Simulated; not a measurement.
## Ta: single-point calculation

The run: single-point calculation of Ta (slab, 4 atoms in the cell). Method and program: DFT, LDA, paw_fr, spin-orbit coupling, PAW set soft_1.

The structure derives from an entry of the Crystallography Open Database. Figures and captions count atoms from 1; the log counts them from 0 in places.

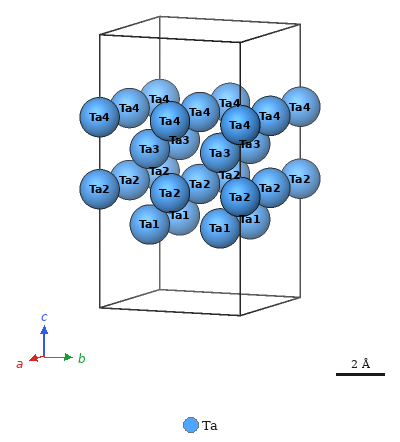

Fig. 1: The input geometry (spheres-only view of the 2 × 2 repeat of the cell, with the vacuum cut short, seen slightly off an axis; atoms are numbered from 1 in the order of the input). An atom can appear more than once, as a periodic image.

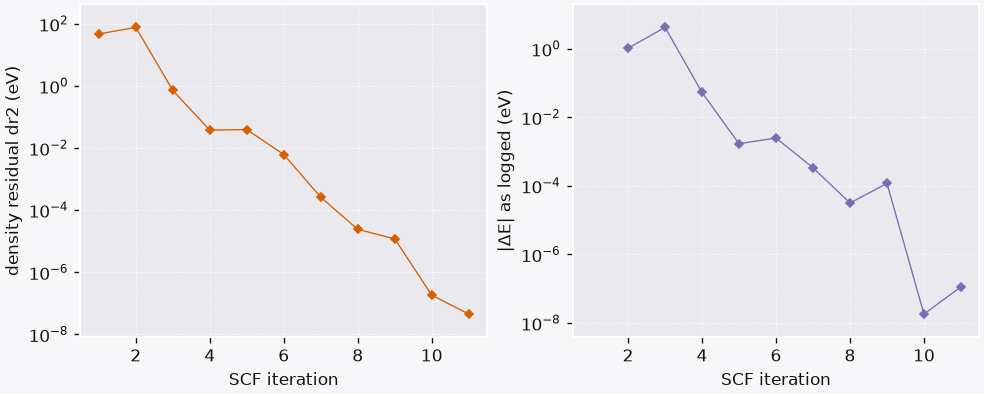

Fig. 2: Convergence of the self-consistent field: density residual dr2 and size of the energy change against the SCF iteration. The residual falls almost steadily, with no more than small rises.

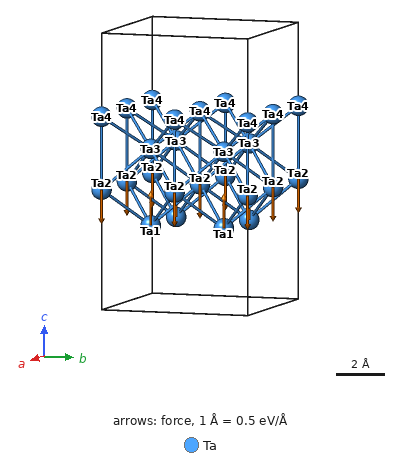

Fig. 3: Forces on the atoms as orange arrows (ball-and-stick view of the 2 × 2 repeat of the cell, with the vacuum cut short, seen slightly off an axis; atoms are numbered from 1 in the order of the input); the smallest are left out. The largest act on Ta1, Ta2 (0.74 eV/Å). The geometry is not a stationary point of this energy.

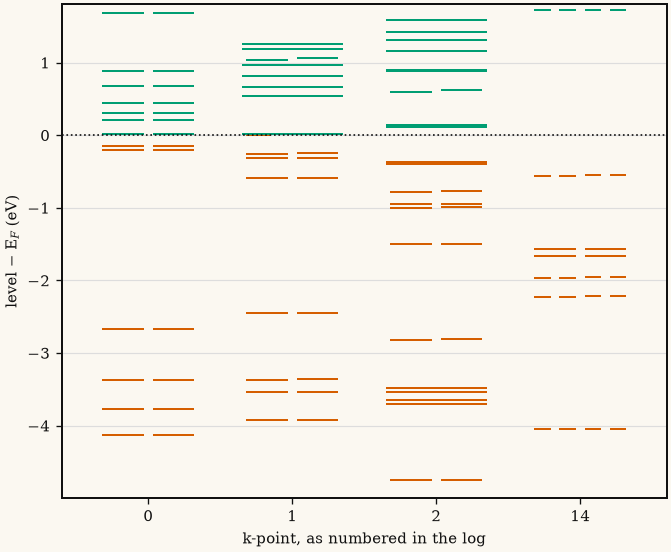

Fig. 4: Kohn–Sham levels near the Fermi level (dotted) at the few k-points that the log prints; levels within 0.02 eV of each other stand side by side. The system is metallic on the full mesh.

The input and output of the run follow.

**Input**
```yaml
crystal:
  lattice:
    - [3.2528501163, 0.0, 0.0]
    - [0.0, 3.2528501163, 0.0]
    - [0.0, 0.0, 20.2133955625]
  atoms:
    - { symbol: Ta, position: [0.5, 0.5, 0.1978885728] }
    - { symbol: Ta, position: [0.0, 0.0, 0.2783513062] }
    - { symbol: Ta, position: [0.5, 0.5, 0.3580225063] }
    - { symbol: Ta, position: [0.0, 0.0, 0.4310703531] }
basis:
  ecutwfc: 420
kpoints:
  mp_grid: { grid: [8, 8, 1] }
hamiltonian:
  xc: lda
  pseudopotentials: { kind: paw_fr, paw: { folder: soft_1 } }
scf:
  occupations: { method: gaussian, width: 0.1 }
output:
  forces: true
  eigenvalues: true
efield:
  axis: 3
  dipole_correction: true
  ramp_width: 0.04
magnetization:
  noncollinear: true
  spin_orbit: true
```

Run as:
```bash
dft run input.yaml --threads 1 --pin off --max-ram 3072MiB --backend cpu --events-out ev --progress --plain --runs-dir out
```

**The program's output**
```
Warning: [file] the record states the generating functional pbe (its physics header spells it `PBE`), which answers neither for hamiltonian.xc's functional nor for the lda family's — results may be inconsistent (PPs are generated against a specific XC)
Engine: dft, x86_64-unknown-linux-gnu
Pseudopotentials: kind: paw_fr
Pseudopotential: Ta, paw, valence charge 13, recommended cutoff 420 eV (normal), [file]
Functional definition: SPW92
  exchange = slater_x
  correlation = pw_c
non-collinear run that drives no moment, with spin-orbit: no starting moment large enough to seed its density (crystal.atoms[].spin), no starting occupations that ask for one, no magnetisation constraint and no magnetic field, so the semilocal B_xc is pinned to zero
Crystal: 4 atoms, lattice volume = 213.879 Å³
Basis set: ecut = 420 eV, 4243 PW (Γ)
Bands: 64, of which v1, the nominal top of the filled ones, is band 52 counted from 1 (51 counted from 0)
Symmetry: 8 space group operations + 8 with time reversal
Space group: P4mm (ITA 99), of the structure as read, at distance tolerance 6.0e-5 Å
k-points: 15 of 64
Projection manifold: j_resolved (fully-relativistic pseudo-atomic orbitals)
Non-local potential: Ta, projectors of the file, resolved by j, l = 0: 3, l = 1: 4, l = 2: 4, l = 3: 2
PAW form: soft (Blöchl's): semilocal exchange-correlation on the pseudo side does not see the compensation charge
PAW frozen core: Ta, regenerated for the run's functional, and the local potential with it (the file was generated under x = pbe(κ = 0.804, μ = 0.2195149727645171), c = pbe(β = 0.06672455060314922))
PAW one-centre angular grid: Ta, 590 points (default); XC on 64 Gauss nodes
Initial density: superposition of atomic densities (neutral atoms: chi_scale 0, normalization atom)
Initial wavefunctions: pseudopotential atomic-orbital guess
Functional: x = slater, c = lda
SCF iter   1: F=—  HF=-38821.227327 eV  |F-HF|=—  |Δ(HF+E_count)|=         —  Δρ=4.85e-2  dr2=4.71e1  dr2_m=0.00e0 (ungated)  ethr=3.10e-3  |M|=0.00e0 ∫|m|=0.00e0 μB  |m|>n=0.0e0 m-floor=0.0e0 τ_xc=0.0e0  β_m=1.00  p=0.000 e·Å  D=2.97e-7 V/Å  ΔV_dip=-0.00 eV  dr2_dipole=6.79e-1  V_vac-E_F(+/−)=7.38/7.38 eV  ⟨swp⟩=9.6  Hψ=5586  notcnv=0
efield: sawtooth ramp at fractional position 0.7945 (placed from the atoms, in the widest stretch of the axis that holds none; the zero of the levels goes with the place), width 0.0400; the density the first Hamiltonian is built on has a dipole p = 0.000 e·Å; the dipole correction subtracts the counter field D = 2.97e-7 V/Å, which shifts the + side's vacuum level by -0.00 eV against the − side's; the planar-averaged density in the ramp window peaks in size at 1.8e-6 e/Å³
preconditioner: auto → LDOS  [metal: Δε(μ)=0.036 eV  Ē_g=4.644 eV  σ=0.100 eV  W_gap=0.20  n_scr=40 (ndim 8)  ℏωp=11.4 eV  f_vac=0.556  D(μ)=4.62/eV (n_scr^D=24)  β→1.0]
spin=Noncollinear: LDOS preconditioning applied to the charge; magnetization (m_x, m_y, m_z) channels mix plain (no charge-response kernel on spin).
SCF iter   2: F=—  HF=-38820.200594 eV  |F-HF|=—  |Δ(HF+E_count)|=    1.03e0  Δρ=5.42e-2  dr2=7.67e1  dr2_m=0.00e0 (ungated)  ethr=3.10e-3  |M|=0.00e0 ∫|m|=0.00e0 μB  |m|>n=0.0e0 m-floor=0.0e0 τ_xc=0.0e0  β_m=0.53  p=-0.149 e·Å  D=-1.26e-1 V/Å  ΔV_dip=2.55 eV  dr2_dipole=9.92e0  V_vac-E_F(+/−)=2.54/-0.00 eV  ⟨swp⟩=8.5  Hψ=3593  notcnv=0  defer=57
SCF iter   3: F=—  HF=-38815.998151 eV  |F-HF|=—  |Δ(HF+E_count)|=    4.20e0  Δρ=1.26e-2  dr2=7.12e-1  dr2_m=0.00e0 (ungated)  ethr=3.10e-3  |M|=0.00e0 ∫|m|=0.00e0 μB  |m|>n=0.0e0 m-floor=0.0e0 τ_xc=0.0e0  β_m=0.71  p=-0.073 e·Å  D=-6.15e-2 V/Å  ΔV_dip=1.24 eV  dr2_dipole=1.03e-1  V_vac-E_F(+/−)=4.31/3.08 eV  ⟨swp⟩=5.2  Hψ=2474  notcnv=0  defer=51
SCF iter   4: F=—  HF=-38815.945394 eV  |F-HF|=—  |Δ(HF+E_count)|=   5.28e-2  Δρ=2.99e-3  dr2=3.75e-2  dr2_m=0.00e0 (ungated)  ethr=1.37e-3  |M|=0.00e0 ∫|m|=0.00e0 μB  |m|>n=0.0e0 m-floor=0.0e0 τ_xc=0.0e0  β_m=0.73  p=-0.038 e·Å  D=-3.24e-2 V/Å  ΔV_dip=0.66 eV  dr2_dipole=1.62e-2  V_vac-E_F(+/−)=4.21/3.56 eV  ⟨swp⟩=3.1  Hψ=1423  notcnv=0  defer=54
SCF iter   5: F=—  HF=-38815.943702 eV  |F-HF|=—  |Δ(HF+E_count)|=   1.69e-3  Δρ=1.22e-3  dr2=3.93e-2  dr2_m=0.00e0 (ungated)  ethr=7.22e-5  |M|=0.00e0 ∫|m|=0.00e0 μB  |m|>n=0.0e0 m-floor=0.0e0 τ_xc=0.0e0  β_m=0.77  p=-0.016 e·Å  D=-1.33e-2 V/Å  ΔV_dip=0.27 eV  dr2_dipole=2.38e-3  V_vac-E_F(+/−)=4.07/3.80 eV  ⟨swp⟩=2.5  Hψ=1400  notcnv=0  defer=51
SCF iter   6: F=—  HF=-38815.941218 eV  |F-HF|=—  |Δ(HF+E_count)|=   2.48e-3  Δρ=6.38e-4  dr2=6.14e-3  dr2_m=0.00e0 (ungated)  ethr=7.22e-5  |M|=0.00e0 ∫|m|=0.00e0 μB  |m|>n=0.0e0 m-floor=0.0e0 τ_xc=0.0e0  β_m=0.80  p=-0.000 e·Å  D=-1.62e-4 V/Å  ΔV_dip=0.00 eV  dr2_dipole=1.37e-5  V_vac-E_F(+/−)=4.13/4.12 eV  ⟨swp⟩=2.1  Hψ=1134  notcnv=0  defer=51
SCF iter   7: F=—  HF=-38815.940881 eV  |F-HF|=—  |Δ(HF+E_count)|=   3.36e-4  Δρ=1.56e-4  dr2=2.60e-4  dr2_m=0.00e0 (ungated)  ethr=1.18e-5  |M|=0.00e0 ∫|m|=0.00e0 μB  |m|>n=0.0e0 m-floor=0.0e0 τ_xc=0.0e0  β_m=0.79  p=0.006 e·Å  D=4.78e-3 V/Å  ΔV_dip=-0.10 eV  dr2_dipole=1.39e-7  V_vac-E_F(+/−)=4.09/4.18 eV  ⟨swp⟩=1.9  Hψ=1065  notcnv=0  defer=51
SCF iter   8: F=—  HF=-38815.940850 eV  |F-HF|=—  |Δ(HF+E_count)|=   3.14e-5  Δρ=4.51e-5  dr2=2.40e-5  dr2_m=0.00e0 (ungated)  ethr=4.99e-7  |M|=0.00e0 ∫|m|=0.00e0 μB  |m|>n=0.0e0 m-floor=0.0e0 τ_xc=0.0e0  β_m=0.82  p=0.008 e·Å  D=7.17e-3 V/Å  ΔV_dip=-0.15 eV  dr2_dipole=4.83e-6  V_vac-E_F(+/−)=4.07/4.22 eV  ⟨swp⟩=2.7  Hψ=1488  notcnv=0  defer=51
SCF iter   9: F=—  HF=-38815.940968 eV  |F-HF|=—  |Δ(HF+E_count)|=   1.18e-4  Δρ=2.26e-5  dr2=1.18e-5  dr2_m=0.00e0 (ungated)  ethr=4.61e-8  |M|=0.00e0 ∫|m|=0.00e0 μB  |m|>n=0.0e0 m-floor=0.0e0 τ_xc=0.0e0  β_m=0.82  p=0.009 e·Å  D=7.70e-3 V/Å  ΔV_dip=-0.16 eV  dr2_dipole=4.72e-7  V_vac-E_F(+/−)=4.07/4.23 eV  ⟨swp⟩=2.1  Hψ=1179  notcnv=0  defer=51
SCF iter  10: F=—  HF=-38815.940968 eV  |F-HF|=—  |Δ(HF+E_count)|=   1.81e-8  Δρ=5.31e-6  dr2=1.83e-7  dr2_m=0.00e0 (ungated)  ethr=2.27e-8  |M|=0.00e0 ∫|m|=0.00e0 μB  |m|>n=0.0e0 m-floor=0.0e0 τ_xc=0.0e0  β_m=0.81  p=0.009 e·Å  D=7.69e-3 V/Å  ΔV_dip=-0.16 eV  dr2_dipole=6.23e-9  V_vac-E_F(+/−)=4.07/4.23 eV  ⟨swp⟩=1.6  Hψ=971  notcnv=0  defer=51
SCF iter  11: F=-38815.940968 eV  HF=-38815.940968 eV  |F-HF|=3.41e-8  |Δ(HF+E_count)|=   1.13e-7  Δρ=2.05e-6  dr2=4.49e-8  dr2_m=0.00e0 (ungated)  ethr=1.92e-10  |M|=0.00e0 ∫|m|=0.00e0 μB  |m|>n=0.0e0 m-floor=0.0e0 τ_xc=0.0e0  p=0.009 e·Å  D=7.69e-3 V/Å  ΔV_dip=-0.16 eV  dr2_dipole=4.33e-9  V_vac-E_F(+/−)=4.07/4.23 eV  ⟨swp⟩=20.2  Hψ=5335  notcnv=0
SCF 1 converged in 11 iterations: F = -38815.940968 eV  dr2 = 4.49e-8
  greatest PAW one-centre occupation: 0.999 electrons in one spin orbital (limit 2), on the Ta atom at site 1 (counted from 0), in its partial waves of l = 0
SCF converged after 11 iterations
Magnetization: |M| = 0.0000 μB,  M = (+0.0000, +0.0000, +0.0000) μB
Absolute magnetization: 0.0000 μB (∫|m|)
  site 0: m = (+0.0000, +0.0000, +0.0000) μB, |m| = 0.0000 μB  (R = 1.16 Å)
  site 1: m = (+0.0000, +0.0000, +0.0000) μB, |m| = 0.0000 μB  (R = 1.16 Å)
  site 2: m = (+0.0000, +0.0000, +0.0000) μB, |m| = 0.0000 μB  (R = 1.13 Å)
  site 3: m = (+0.0000, +0.0000, +0.0000) μB, |m| = 0.0000 μB  (R = 1.13 Å)
Free energy (F): -38815.940968 eV
Harris-Foulkes:  -38815.940968 eV  (|F-HF|=3.41e-8)
Internal energy: -38815.912814 eV  (E = F + TS)
E sigma→0 (E₀):  -38815.926891 eV
Entropy (-TS):   -0.028154 eV (-7.039 meV/atom)
Fermi energy:    3.654753 eV
Dipole field:    D = 0.007778 V/Å  (p = 0.009194 e·Å, saw-weighted, corrected)
Work function:   Φ+ = 4.0696 eV   Φ− = 4.2268 eV
Levels:          The Fermi level and band energies are counted from a zero that moves with the ramp; work functions are not
--- Per-component energies (eV) ---
  E_band       = -1225.277571
  E_kinetic    = 1559.060656
  E_local      = -39293.552206  (includes V_loc(G=0)·N_el)
  E_nonlocal   = -20.662868
  E_hartree    = 18944.555702
  E_xc         = -1262.366238
  E_vxc        = -922.084385  (∫ρ·V_xc dr)
  E_paw        = -32311.587758  (= ΣΔE_a)
  E_vpaw       = -437.155184  (= ΣTr[D̂ρ^β])
  E_aug_tail   = 0.000290  (compensation charges beyond the density's cutoff)
  E_efield     = 0.000036  (sawtooth field / dipole correction)
  E_vefield    = -0.015084  (∫n·V_field dr)
  E_ewald      = 13567.564884
  E_core_change = 1.074690  (= ΣΔE_core)
  E_smearing   = -0.028154  (= −TS)
  E_closure    = -0.000000  (closes the sum)
  Σ components = -38815.940968   (vs F -38815.940968, Δ=0.00e0)
--- Forces (eV/Å), atoms counted from 1 ---
  atom   1  Ta    -0.00000000     0.00000000     0.73723047
  atom   2  Ta     0.00000000     0.00000000    -0.73720322
  atom   3  Ta     0.00000000     0.00000000    -0.03948343
  atom   4  Ta     0.00000000     0.00000000     0.03952409
  max |Σ_I F_I| component: 6.79e-5 eV/Å
--- Band table (eV; the first three rows and the last of 15) ---
  k-point 0: bands = ["-64.2969", "-64.2969", "-64.1213", "-64.1213", "-63.4239", "-63.4239", "-63.1675", "-63.1675", "-37.2126", "-37.2126", "-37.0727", "-37.0727", "-36.4212", "-36.4212", "-36.0429", "-36.0429", "-28.5248", "-28.5248", "-28.4158", "-28.4158", "-28.3971", "-28.3971", "-28.2958", "-28.2958", "-27.7887", "-27.7887", "-27.5954", "-27.5954", "-27.1538", "-27.1538", "-27.0341", "-27.0341", "-3.8694", "-3.8694", "-1.7758", "-1.7758", "-0.4749", "-0.4749", "-0.1097", "-0.1097", "0.2851", "0.2851", "0.9876", "0.9876", "3.4517", "3.4517", "3.5121", "3.5121", "3.6663", "3.6663", "3.8597", "3.8597", "3.9607", "3.9607", "4.0934", "4.0934", "4.3276", "4.3276", "4.5329", "4.5329", "5.3328", "5.3328", "5.5066", "5.5066"]
  k-point 1: bands = ["-64.2950", "-64.2950", "-64.1188", "-64.1188", "-63.4208", "-63.4208", "-63.1697", "-63.1697", "-37.2146", "-37.2145", "-37.0734", "-37.0722", "-36.4241", "-36.4236", "-36.0661", "-36.0649", "-28.5305", "-28.5298", "-28.4318", "-28.4206", "-28.3945", "-28.3852", "-28.3206", "-28.3163", "-27.7763", "-27.7711", "-27.6262", "-27.6212", "-27.1683", "-27.1618", "-27.0738", "-27.0696", "-3.5320", "-3.5290", "-1.5570", "-1.5534", "-0.2656", "-0.2635", "0.1179", "0.1230", "0.2900", "0.3017", "1.2046", "1.2071", "3.0608", "3.0725", "3.3453", "3.3456", "3.3987", "3.4132", "3.6578", "3.6657", "3.6776", "3.6782", "4.1907", "4.3138", "4.4700", "4.6173", "4.6929", "4.7124", "4.8381", "4.9074", "5.8681", "5.8935"]
  k-point 2: bands = ["-64.2903", "-64.2903", "-64.1126", "-64.1125", "-63.4132", "-63.4132", "-63.1751", "-63.1751", "-37.2196", "-37.2194", "-37.0739", "-37.0722", "-36.4271", "-36.4264", "-36.1248", "-36.1231", "-28.5506", "-28.5474", "-28.4526", "-28.4238", "-28.4180", "-28.4110", "-28.3441", "-28.3173", "-27.7707", "-27.7391", "-27.6905", "-27.6609", "-27.2296", "-27.2063", "-27.1479", "-27.1300", "-2.6165", "-2.6092", "-1.0917", "-1.0866", "-0.0483", "0.0091", "0.1222", "0.1783", "0.8412", "0.8473", "2.1574", "2.1604", "2.6514", "2.6692", "2.7069", "2.7124", "2.8781", "2.8914", "3.2617", "3.2926", "3.7674", "3.8008", "4.2556", "4.2731", "4.5338", "4.5603", "4.8092", "4.9731", "5.0739", "5.2416", "5.9600", "5.9729"]
  k-point 14: bands = ["-64.2745", "-64.2745", "-64.0942", "-64.0942", "-63.3915", "-63.3915", "-63.1732", "-63.1732", "-37.2603", "-37.2603", "-37.1098", "-37.1098", "-36.4520", "-36.4520", "-36.2654", "-36.2654", "-28.5960", "-28.5960", "-28.5577", "-28.5577", "-28.5056", "-28.5056", "-28.4805", "-28.4805", "-27.8689", "-27.8689", "-27.8442", "-27.8442", "-27.3214", "-27.3214", "-27.3073", "-27.3073", "-0.3961", "-0.3961", "-0.3933", "-0.3933", "1.4302", "1.4302", "1.4461", "1.4461", "1.6943", "1.6943", "1.7086", "1.7086", "1.9911", "1.9911", "2.0919", "2.0919", "3.0906", "3.0906", "3.1021", "3.1021", "5.3807", "5.3807", "5.3852", "5.3852", "6.3185", "6.3185", "6.3311", "6.3311", "6.4669", "6.4669", "6.5068", "6.5068"]
```

**Summary**

| quantity | value |
| --- | --- |
| outcome | converged |
| electrons treated | 52 |
| free energy | −38815.9410 eV |
| Fermi energy | 3.655 eV |
| gap on the k-point mesh | none (metallic) |
| net moment of the cell | 0.00 μB |
| integrated absolute moment | 0.00 μB |
| largest force (length of the vector) | 0.737 eV/Å |
| hardware | 1 thread of Intel Xeon (Granite Rapids), 32 GiB of memory available, shared host |
| wall time | 39 s |
| peak memory | 0.86 GiB |

**Remarks**

Settings noted for this run: hamiltonian.pseudopotentials set to {"kind": "paw_fr"}; magnetization set to {"noncollinear": true, "spin_orbit": true}. Notes on the run: the PAW datasets were made with another functional.
